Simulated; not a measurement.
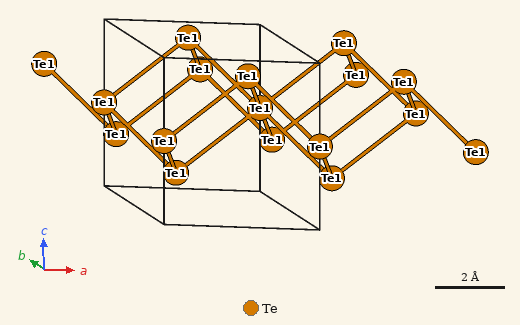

The starting point is a symmetric starting cell of Te. The picture is a ball-and-stick view of the conventional cell (3 times the calculation's cell), repeated 2 × 2 × 1 with one cell outlined, seen slightly off an axis. Lengths and directions refer to the drawn axes.

Theory: DFT PBE, scalar-relativistic, plane waves, PAW. Set-up: plane-wave cutoff 420 eV; k-point mesh 15 × 15 × 15; occupations gaussian; smearing width 0.1 eV; no spin polarisation.

Now this is done to it. The cell is strained by +0.7 % along c and −0.8 % across it (volume −1.0 %), the atoms keeping their fractional coordinates. No relaxation follows. The starting cell wasn't computed here and needn't be at equilibrium, so the pressure needn't be due to the change alone.

What does the calculation give for the changed structure?

Near-neighbour distances before and after: Te–Te 3.154 → 3.142 Å. The space group stays R-3m (No. 166). The pressure is 3.1 GPa (not all of it need come from the change, since the unchanged cell can be under pressure at this level too). All forces vanish by symmetry.

Time and hardware: the PBE single point behind this needed 4.7 s of wall time on one thread (processor not recorded). The program was a development build.
